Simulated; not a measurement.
**SnPt: geometry relaxation**

System: SnPt (P6₃/mmc, 4 atoms in the cell).
Method: DFT PBEsol, scalar-relativistic, plane waves, PAW, no spin polarisation.

The structure derives from an entry of the Crystallography Open Database. It belongs to a series of runs on one base structure; here: volume × 1.06, shape and atoms relaxed.

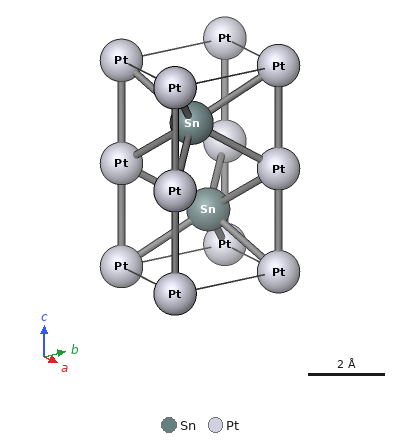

**Figure 1.** The structure as given in the input (ball-and-stick view of the cell of the calculation, seen slightly off an axis). An atom can appear more than once, as a periodic image.

The input:
```yaml
crystal:
  lattice:
    - [4.2111577302, 0.0, 0.0]
    - [-2.1055788651, 3.6469695737, 0.0]
    - [0.0, 0.0, 5.5296386087]
  atoms:
    - { symbol: Sn, position: [0.3333333333, 0.6666666667, 0.25] }
    - { symbol: Sn, position: [0.6666666667, 0.3333333333, 0.75] }
    - { symbol: Pt, position: [0.0, 0.0, 0.0] }
    - { symbol: Pt, position: [0.0, 0.0, 0.5] }
basis:
  ecutwfc: 420
kpoints:
  mp_grid: { grid: [12, 12, 8] }
hamiltonian:
  xc: pbesol
scf:
  occupations: { method: gaussian, width: 0.1 }
output:
  forces: true
  stress: true
  eigenvalues: true
  write_density: true
  write_potential: true
  elf: true
  volumetric_format: npy
relax:
  adjacent_minimum: "off"
  f_tol: 0.01
  max_steps: 30
  cell: { stress_tol: 0.1, fix: [volume] }
```

Run on 1 thread of Arm Neoverse V2, 24 GiB of memory available, shared host.

Launched with:
```bash
dft run input.yaml --threads 1 --pin off --max-ram 2560MiB --backend cpu --events-out ev --progress --plain --runs-dir out
```

Log:
```
Engine: dft, aarch64-unknown-linux-gnu
Pseudopotentials: kind: paw
Pseudopotential: Sn, paw, valence charge 14, recommended cutoff 420 eV (normal), Sn.paw
Pseudopotential: Pt, paw, valence charge 18, recommended cutoff 420 eV (normal), Pt.paw
Functional definition: PBEsol
  exchange = pbesol_x
  correlation = pbesol_c
Crystal: 4 atoms, lattice volume = 84.924 Å³
Basis set: ecut = 420 eV, 1645 PW (Γ), exchange–correlation on 60×60×80 points (8 copies of the dense FFT grid, shifted against one another)
Bands: 39, of which v1, the nominal top of the filled ones, is band 32 counted from 1 (31 counted from 0)
Symmetry: 24 space group operations
Space group: P63/mmc (ITA 194), of the structure as read, at distance tolerance 4.4e-5 Å
k-points: 95 of 1152
Non-local potential: Sn, projectors of the file, l = 0: 2, l = 1: 2, l = 2: 2, l = 3: 2
Non-local potential: Pt, projectors of the file, l = 0: 3, l = 1: 2, l = 2: 2, l = 3: 1
PAW form: soft (Blöchl's): semilocal exchange-correlation on the pseudo side does not see the compensation charge
PAW frozen core: Sn, regenerated for the run's functional, and the local potential with it (the file was generated under x = pbe(κ = 0.804, μ = 0.2195149727645171), c = pbe(β = 0.06672455060314922))
PAW frozen core: Pt, regenerated for the run's functional, and the local potential with it (the file was generated under x = pbe(κ = 0.804, μ = 0.2195149727645171), c = pbe(β = 0.06672455060314922))
PAW one-centre angular grid: Sn, 590 points (default); XC on 64 Gauss nodes
PAW one-centre angular grid: Pt, 590 points (default); XC on 64 Gauss nodes
Initial density: superposition of atomic densities (neutral atoms: chi_scale 0, normalization atom), corrected by the library's trained network
Initial wavefunctions: pseudopotential atomic-orbital guess
Functional: x = pbesol(κ = 0.804, μ = 0.12345679012345678), c = pbesol(β = 0.046)
SCF iter   1: F=—  HF=-36669.435681 eV  |F-HF|=—  |Δ(HF+E_count)|=         —  Δρ=5.44e-3  dr2=2.93e-2  ethr=1.77e-3  ⟨swp⟩=6.7  Hψ=14886  notcnv=0  defer=6
preconditioner: auto → LDOS  [metal: Δε(μ)=0.048 eV  Ē_g=15.311 eV  σ=0.100 eV  W_gap=0.25  n_scr=22 (ndim 8)  ℏωp=27.9 eV  f_vac=0.016  D(μ)=1.61/eV (n_scr^D=8)  β→1.0]
SCF iter   2: F=—  HF=-36669.432880 eV  |F-HF|=—  |Δ(HF+E_count)|=   2.80e-3  Δρ=4.06e-3  dr2=1.49e-2  ethr=4.58e-5  ⟨swp⟩=2.0  Hψ=7248  notcnv=0  defer=125
SCF iter   3: F=—  HF=-36669.428400 eV  |F-HF|=—  |Δ(HF+E_count)|=   4.48e-3  Δρ=4.44e-4  dr2=1.68e-4  ethr=2.33e-5  ⟨swp⟩=2.0  Hψ=5816  notcnv=0  defer=125
SCF iter   4: F=—  HF=-36669.428353 eV  |F-HF|=—  |Δ(HF+E_count)|=   4.68e-5  Δρ=6.52e-5  dr2=2.08e-6  ethr=2.62e-7  ⟨swp⟩=2.0  Hψ=6386  notcnv=0  defer=125
SCF iter   5: F=—  HF=-36669.428362 eV  |F-HF|=—  |Δ(HF+E_count)|=   8.98e-6  Δρ=1.46e-5  dr2=1.48e-7  ethr=3.24e-9  ⟨swp⟩=2.0  Hψ=6497  notcnv=0  defer=125
SCF iter   6: F=-36669.428362 eV  HF=-36669.428362 eV  |F-HF|=3.09e-9  |Δ(HF+E_count)|=   8.27e-9  Δρ=3.86e-6  dr2=8.56e-9  ethr=1.56e-10  ⟨swp⟩=12.7  Hψ=25317  notcnv=0
SCF 1 converged in 6 iterations: F = -36669.428362 eV  dr2 = 8.56e-9
  greatest PAW one-centre occupation: 1.000 electrons in one spin orbital (limit 2), on the Pt atom at site 3 (counted from 0), in its partial waves of l = 0
relax step   1: F+E_penalty+E_count = -36669.42836199 eV  Δ(F+E_penalty+E_count) = +0.000e0 eV  max|allowed force component| = 1.272e-17 eV/Å  Δτ_max = 0.0000 Å  P = -7.345 GPa  Ω = 84.924 Å³  fix = [volume]  reactions: volume -7.345 GPa  (6 SCF iters, dr2 threshold 1.00e-7 eV, accepted)
Basis set: ecut = 420 eV, 1633 PW (Γ), exchange–correlation on 60×60×80 points (8 copies of the dense FFT grid, shifted against one another)
Initial density: handed on by an earlier stage of this run
Initial wavefunctions: those handed on with the density
iter 1 solved again at ethr=5.44e-7 eV; its pass at ethr=3.10e-3 eV (dr2=3.48e-4 eV) is discarded
SCF iter   1: F=—  HF=-36669.428164 eV  |F-HF|=—  |Δ(HF+E_count)|=         —  Δρ=7.70e-4  dr2=4.39e-4  ethr=5.44e-7  ⟨swp⟩=2.4  Hψ=19184  notcnv=0
preconditioner: auto → LDOS  [metal: Δε(μ)=0.025 eV  Ē_g=15.353 eV  σ=0.100 eV  W_gap=0.14  n_scr=22 (ndim 8)  ℏωp=27.9 eV  f_vac=0.014  D(μ)=1.61/eV (n_scr^D=8)  β→1.0]
SCF iter   2: F=—  HF=-36669.428054 eV  |F-HF|=—  |Δ(HF+E_count)|=   1.10e-4  Δρ=2.76e-4  dr2=6.70e-5  ethr=5.44e-7  ⟨swp⟩=2.0  Hψ=5892  notcnv=0
SCF iter   3: F=—  HF=-36669.428039 eV  |F-HF|=—  |Δ(HF+E_count)|=   1.51e-5  Δρ=8.11e-5  dr2=6.89e-6  ethr=1.05e-7  ⟨swp⟩=2.0  Hψ=5954  notcnv=0
SCF iter   4: F=-36669.428037 eV  HF=-36669.428037 eV  |F-HF|=1.08e-7  |Δ(HF+E_count)|=   1.38e-6  Δρ=1.65e-5  dr2=1.81e-7  ethr=6.25e-10  ⟨swp⟩=8.0  Hψ=25552  notcnv=0
SCF 2 converged in 4 iterations: F = -36669.428037 eV  dr2 = 1.81e-7
relax step   2: F+E_penalty+E_count = -36669.42803733 eV  Δ(F+E_penalty+E_count) = +3.247e-4 eV  max|allowed force component| = 1.937e-17 eV/Å  Δτ_max = 0.0000 Å  P = -7.163 GPa  Ω = 84.924 Å³  energy of the carried Pulay correction = +1.074e-5 eV  fix = [volume]  (4 SCF iters, dr2 threshold 4.00e-7 eV, rejected (line search))
iter 1 solved again at ethr=2.68e-7 eV; its pass at ethr=3.10e-3 eV (dr2=1.72e-4 eV) is discarded
SCF iter   1: F=—  HF=-36669.429015 eV  |F-HF|=—  |Δ(HF+E_count)|=         —  Δρ=4.23e-4  dr2=1.32e-4  ethr=2.68e-7  ⟨swp⟩=3.0  Hψ=18147  notcnv=0
preconditioner: auto → LDOS  [metal: Δε(μ)=0.017 eV  Ē_g=15.350 eV  σ=0.100 eV  W_gap=0.10  n_scr=22 (ndim 8)  ℏωp=27.9 eV  f_vac=0.013  D(μ)=1.62/eV (n_scr^D=8)  β→1.0]
SCF iter   2: F=—  HF=-36669.428987 eV  |F-HF|=—  |Δ(HF+E_count)|=   2.85e-5  Δρ=1.61e-4  dr2=2.29e-5  ethr=2.07e-7  ⟨swp⟩=2.0  Hψ=5028  notcnv=0
SCF iter   3: F=—  HF=-36669.428980 eV  |F-HF|=—  |Δ(HF+E_count)|=   7.19e-6  Δρ=4.94e-5  dr2=2.50e-6  ethr=3.59e-8  ⟨swp⟩=2.0  Hψ=6524  notcnv=0
SCF iter   4: F=—  HF=-36669.428978 eV  |F-HF|=—  |Δ(HF+E_count)|=   1.81e-6  Δρ=9.60e-6  dr2=6.26e-8  ethr=3.91e-9  ⟨swp⟩=2.0  Hψ=4720  notcnv=0
SCF iter   5: F=—  HF=-36669.428978 eV  |F-HF|=—  |Δ(HF+E_count)|=   1.86e-8  Δρ=1.72e-6  dr2=1.82e-9  ethr=9.79e-11  ⟨swp⟩=2.0  Hψ=6507  notcnv=0
SCF iter   6: F=-36669.428978 eV  HF=-36669.428978 eV  |F-HF|=7.28e-12  |Δ(HF+E_count)|=   1.01e-9  Δρ=2.50e-7  dr2=3.02e-11  ethr=1.00e-12  ⟨swp⟩=6.7  Hψ=17866  notcnv=0
SCF 3 converged in 6 iterations: F = -36669.428978 eV  dr2 = 3.02e-11
relax step   3: F+E_penalty+E_count = -36669.42897782 eV  Δ(F+E_penalty+E_count) = -6.158e-4 eV  max|allowed force component| = 1.272e-17 eV/Å  Δτ_max = 0.0000 Å  P = -7.268 GPa  Ω = 84.924 Å³  energy of the carried Pulay correction = +4.732e-6 eV  fix = [volume]  reactions: volume -7.268 GPa  (6 SCF iters, accepted)
Initial wavefunctions: pseudopotential atomic-orbital guess (no wavefunctions were taken with the density)
iter 1 solved again at ethr=3.51e-8 eV; its pass at ethr=3.10e-3 eV (dr2=2.25e-5 eV) is discarded
SCF iter   1: F=—  HF=-36669.428966 eV  |F-HF|=—  |Δ(HF+E_count)|=         —  Δρ=5.34e-5  dr2=5.29e-8  ethr=3.51e-8  ⟨swp⟩=4.5  Hψ=26152  notcnv=0
SCF iter   2: F=—  HF=-36669.428972 eV  |F-HF|=—  |Δ(HF+E_count)|=   6.25e-6  Δρ=1.12e-6  dr2=4.48e-10  ethr=8.26e-11  ⟨swp⟩=1.8  Hψ=5066  notcnv=0
SCF iter   3: F=-36669.428972 eV  HF=-36669.428972 eV  |F-HF|=1.16e-10  |Δ(HF+E_count)|=  1.16e-10  Δρ=4.44e-7  dr2=1.43e-10  ethr=1.00e-12  ⟨swp⟩=9.2  Hψ=20817  notcnv=0
SCF 4 converged in 3 iterations: F = -36669.428972 eV  dr2 = 1.43e-10
relax step   4: F+E_penalty+E_count = -36669.42897249 eV  Δ(F+E_penalty+E_count) = +5.330e-6 eV  max|allowed force component| = 1.272e-17 eV/Å  Δτ_max = 0.0000 Å  P = -7.269 GPa  Ω = 84.924 Å³  fix = [volume]  reactions: volume -7.269 GPa  stress off target by 9.97e-3 GPa on what of the cell is left free  SCF on the basis re-selected at this cell (its energy is not comparable with the rows above)  (3 SCF iters)
```

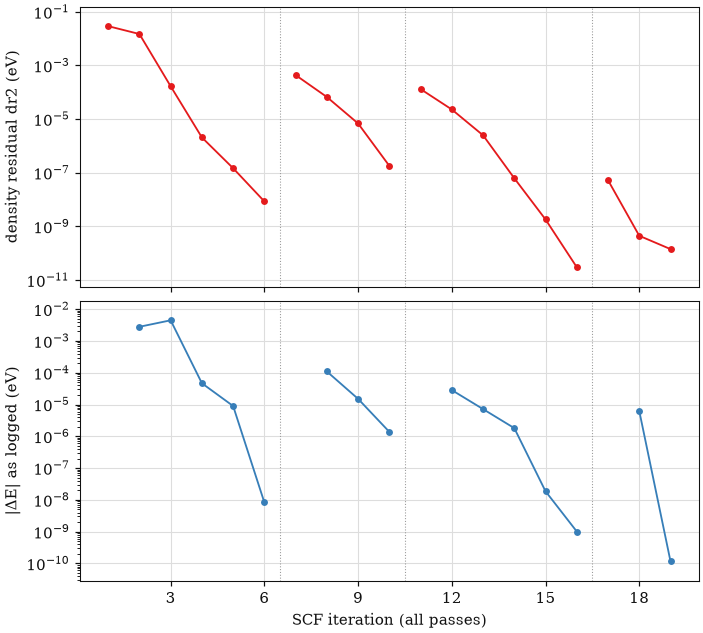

**Figure 2.** Convergence of the self-consistent field: density residual dr2 and size of the energy change against the SCF iteration. The dotted lines part the SCF passes of the relaxation: geometry steps, rejected trials and re-solves on a re-selected basis. The passes take 6, 4, 6 and 3 iterations.

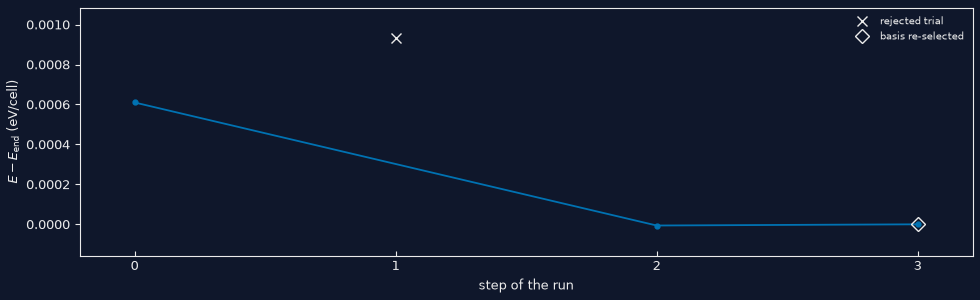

**Figure 3.** Progress of the relaxation, step by step (the first geometry is step 0 here and step 1 in the log). The atoms keep their places relative to the cell (all moves are under 0.005 Å). Among the contacts that change: Pt3–Pt4 2.765 → 2.757 Å. The space group stays P6_3/mmc (No. 194). The energy falls by 0.6 meV per cell of the calculation in 2 geometry steps. All forces vanish by symmetry, so only the cell relaxes. Pressure: −7.35 GPa at the start and −7.27 GPa at the end. The line search rejected the trial step at point 1 (counted from 0) and went back. A last SCF at the same geometry on a re-selected plane-wave basis shifts the energy by +0.0 meV per cell of the calculation. (Atoms are counted from 1 in the order of the input.)

```
basis re-selected at this cell: Δ(F+E_penalty+E_count) = +5.330e-6 eV, ΔP = -0.000 GPa vs the last step (what re-selecting the basis moved, of the pressure what is left beyond the Pulay correction that the steps carried, after the strain that the cell walked since its last selection, with what the two solves' SCF thresholds leave and, on support functions, any second-order correction that the steps lacked; it is no measure of the basis error at this ecutwfc). This SCF's stress stands 9.97e-3 GPa from its target on what of the cell is left free (relax.cell.stress_tol is 1.00e-1 GPa) and its largest allowed force component is 1.27e-17 eV/Å (relax.f_tol is 1.00e-2 eV/Å): within both
SCF converged after 3 iterations
Free energy (F): -36669.428972 eV
Harris-Foulkes:  -36669.428972 eV  (|F-HF|=1.16e-10)
Internal energy: -36669.420880 eV  (E = F + TS)
E sigma→0 (E₀):  -36669.424926 eV
Entropy (-TS):   -0.008092 eV (-2.023 meV/atom)
Fermi energy:    14.846693 eV
--- Per-component energies (eV) ---
  E_band       = -615.401322
  E_kinetic    = 1651.290888
  E_local      = -5725.075546  (includes V_loc(G=0)·N_el)
  E_nonlocal   = 345.866728
  E_hartree    = 2605.946447
  E_xc         = -1277.801323
  E_vxc        = -797.408552  (∫ρ·V_xc dr)
  E_paw        = -26769.225877  (= ΣΔE_a)
  E_vpaw       = -1301.968702  (= ΣTr[D̂ρ^β])
  E_aug_tail   = 0.000361  (compensation charges beyond the density's cutoff)
  E_ewald      = -7501.566201
  E_core_change = 1.143642  (= ΣΔE_core)
  E_smearing   = -0.008092  (= −TS)
  E_closure    = 0.000000  (closes the sum)
  Σ components = -36669.428972   (vs F -36669.428972, Δ=0.00e0)
--- Forces (eV/Å), atoms counted from 1 ---
  atom   1  Sn    -0.00000000    -0.00000000     0.00000000
  atom   2  Sn     0.00000000     0.00000000     0.00000000
  atom   3  Pt     0.00000000    -0.00000000    -0.00000000
  atom   4  Pt     0.00000000     0.00000000     0.00000000
  max |Σ_I F_I| component: 4.63e-18 eV/Å
--- Stress (GPa, compression-positive) ---
       -7.263779       0.000000       0.000000
        0.000000      -7.263779       0.000000
        0.000000       0.000000      -7.278731
  P = ⅓ Tr σ = -7.2688 GPa (-72.688 kbar)
--- Band table (eV; the first three rows and the last of 95) ---
  k-point 0: bands = ["-83.6414", "-83.6291", "-38.0483", "-37.8074", "-37.8074", "-37.7817", "-37.7817", "-37.7792", "-6.5584", "-6.5584", "-6.5162", "-6.5058", "-6.5058", "-6.5000", "-6.4936", "-6.4936", "-6.4812", "-6.4812", "3.9826", "8.6150", "9.1435", "9.5232", "9.8665", "9.8665", "10.9995", "10.9995", "11.8756", "11.8756", "13.1232", "13.1232", "16.0765", "16.5111", "16.5111", "18.4734", "19.4669", "19.7546", "19.7546", "19.8981", "21.4152"]
  k-point 1: bands = ["-83.6409", "-83.6295", "-38.0382", "-37.8064", "-37.8064", "-37.7895", "-37.7827", "-37.7827", "-6.5562", "-6.5562", "-6.5155", "-6.5073", "-6.5073", "-6.5005", "-6.4934", "-6.4934", "-6.4822", "-6.4822", "4.0706", "7.8259", "9.6356", "9.9309", "9.9309", "9.9383", "11.0493", "11.0493", "11.7919", "11.7919", "12.9500", "12.9500", "15.7762", "16.7443", "16.7443", "18.7485", "18.7761", "19.7047", "19.7047", "20.3498", "21.4354"]
  k-point 2: bands = ["-83.6396", "-83.6309", "-38.0094", "-37.8191", "-37.8036", "-37.8036", "-37.7855", "-37.7855", "-6.5501", "-6.5501", "-6.5135", "-6.5121", "-6.5121", "-6.5020", "-6.4926", "-6.4926", "-6.4846", "-6.4846", "4.3317", "6.8932", "9.9599", "10.1194", "10.1194", "10.7982", "11.1961", "11.1961", "11.5525", "11.5525", "12.5583", "12.5583", "15.2514", "17.3115", "17.3115", "17.7534", "19.3655", "19.5352", "19.5352", "20.7638", "21.4991"]
  k-point 94: bands = ["-83.6352", "-83.6352", "-37.9146", "-37.9146", "-37.7958", "-37.7958", "-37.7955", "-37.7955", "-6.5364", "-6.5364", "-6.5247", "-6.5247", "-6.4905", "-6.4905", "-6.4892", "-6.4892", "-6.4811", "-6.4811", "7.0861", "7.0861", "10.0355", "10.0355", "10.1035", "10.1035", "11.1215", "11.1215", "11.6947", "11.6947", "11.8782", "11.8782", "13.4316", "13.4316", "13.8743", "13.8743", "20.9091", "20.9091", "21.9200", "21.9200", "22.5950"]
--- Relaxed structure (3 steps of the walk, 2 accepted, 1 SCFs on fresh bases) ---
  F+E_penalty+E_count = -36669.42897249 eV   max|allowed force component| = 1.272e-17 eV/Å   (the final SCF, on the basis selected at the relaxed cell)
  cell:  # Å, volume = 84.9240 Å³
    - [4.217415537969255, 0.0, 0.0]
    - [-2.1087077689846274, 3.6523889941965892, 0.0]
    - [0.0, 0.0, 5.5132410103021225]
  atoms:
    - { symbol: Sn, position: [0.33333333333333326, 0.6666666666666665, 0.25] }
    - { symbol: Sn, position: [0.6666666666666666, 0.33333333333333326, 0.75] }
    - { symbol: Pt, position: [-3.6563485937436687e-34, -2.4066623833221098e-37, 0.0] }
    - { symbol: Pt, position: [-3.6600564386667728e-34, 4.46951585474106e-37, 0.5] }
```

Trajectory as extended XYZ (Å, eV, eV/Å), 4 frames, from step=1 to step=4:
```
4
Lattice="4.2112 0.0000 0.0000 -2.1056 3.6470 0.0000 0.0000 0.0000 5.5296" Properties=species:S:1:pos:R:3:forces:R:3 step=1 energy=-36669.42836 pressure_GPa=-7.35
Sn    0.0000    2.4313    1.3824    0.0000   0.0000   0.0000
Sn    2.1056    1.2157    4.1472    0.0000   0.0000   0.0000
Pt    0.0000    0.0000    0.0000    0.0000   0.0000   0.0000
Pt    0.0000    0.0000    2.7648    0.0000   0.0000   0.0000
4
Lattice="4.2254 0.0000 0.0000 -2.1127 3.6593 0.0000 0.0000 0.0000 5.4924" Properties=species:S:1:pos:R:3:forces:R:3 step=2 energy=-36669.42804 pressure_GPa=-7.16 accepted=F
Sn    0.0000    2.4395    1.3731    0.0000   0.0000   0.0000
Sn    2.1127    1.2198    4.1193    0.0000   0.0000   0.0000
Pt    0.0000    0.0000    0.0000    0.0000   0.0000   0.0000
Pt    0.0000    0.0000    2.7462    0.0000   0.0000   0.0000
4
Lattice="4.2174 0.0000 0.0000 -2.1087 3.6524 0.0000 0.0000 0.0000 5.5132" Properties=species:S:1:pos:R:3:forces:R:3 step=3 energy=-36669.42898 pressure_GPa=-7.27
Sn    0.0000    2.4349    1.3783    0.0000   0.0000   0.0000
Sn    2.1087    1.2175    4.1349    0.0000   0.0000   0.0000
Pt    0.0000    0.0000    0.0000    0.0000   0.0000   0.0000
Pt    0.0000    0.0000    2.7566    0.0000   0.0000   0.0000
4
Lattice="4.2174 0.0000 0.0000 -2.1087 3.6524 0.0000 0.0000 0.0000 5.5132" Properties=species:S:1:pos:R:3:forces:R:3 step=4 energy=-36669.42897 pressure_GPa=-7.27
Sn    0.0000    2.4349    1.3783    0.0000   0.0000   0.0000
Sn    2.1087    1.2175    4.1349    0.0000   0.0000   0.0000
Pt    0.0000    0.0000    0.0000    0.0000   0.0000   0.0000
Pt    0.0000    0.0000    2.7566    0.0000   0.0000   0.0000
```

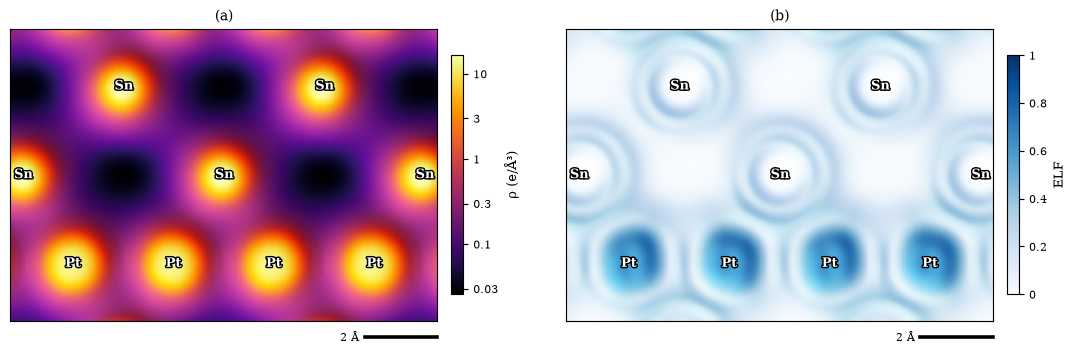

**Figure 4.** (a) valence electron density; (b) electron localisation function on the (110) plane of the conventional cell. Pt–Pt (2.76 Å): the density is about 0.39 e/Å³ at the midpoint; the ELF is about 0.35 at the midpoint (metallic bonding. Sn–Pt (2.80 Å): ρ at the midpoint is about 0.35 e/Å³; the ELF is about 0.40 at the midpoint, as expected for nearly free electrons, as in a simple metal. Away from the nuclei the density in this plane falls to 0.03 e/Å³ at its lowest. The strong features right at Pt lie inside the PAW spheres (semicore, d or f shells) and say nothing about bonding. The plotted fields are those of the smooth pseudo-waves, so they aren't physical inside the PAW spheres.

Summary:

| quantity | value |
| --- | --- |
| outcome | converged |
| space group (tolerance 0.01 Å) | P6₃/mmc (194) |
| electrons treated | 64 |
| free energy | −36669.4290 eV |
| Fermi energy | 14.847 eV |
| gap on the k-point mesh | none (metallic) |
| pressure | −7.27 GPa |
| final volume | 84.92 Å³ |
| largest force (length of the vector) at the end | under 0.001 eV/Å |
| final cell | a = 4.217 Å, b = 4.217 Å, c = 5.513 Å, α = 90.00°, β = 90.00°, γ = 120.00° |
| wall time | 72 s |
| peak memory | 0.51 GiB |

Spin–orbit coupling is left out, which matters for Pt. The cell is under a tension of 7.3 GPa at this level, so it is not at its volume of zero pressure.
